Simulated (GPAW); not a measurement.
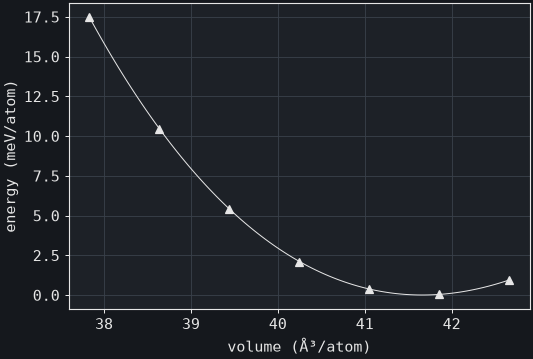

The plot gives the computed energy against volume.

How it was computed, with GPAW 26.7.0: PAW DFT in plane waves, on a grid or in atomic orbitals, no spin polarisation; energies at scaled volumes of the given cell, shape and fractions fixed, counted from the fit's minimum, third-order Birch-Murnaghan fit. Level: PBE with D4.

For which of these solids was it computed?
A. RbBr, Fm-3m (No. 225)
B. MgS, Fm-3m (No. 225)
C. GaAs, F-43m (No. 216)

A, RbBr: energy from 0.04 meV/atom to 17.47 meV/atom, V0 41.66 Å³/atom, B0 13.2 GPa. The others give: GaAs, energy from 0.02 meV/atom to 35.15 meV/atom, V0 23 Å³/atom, B0 71.3 GPa; MgS, energy from 0.01 meV/atom to 24.57 meV/atom, V0 17.27 Å³/atom, B0 80 GPa.

Time and hardware: 3 timed runs behind this (PBE+D4 equation of state; inputs of 2 atoms) took 45 to 79 s of wall time each, on one thread of various Arm Neoverse and Intel Xeon processors. The hosts were shared with other jobs.
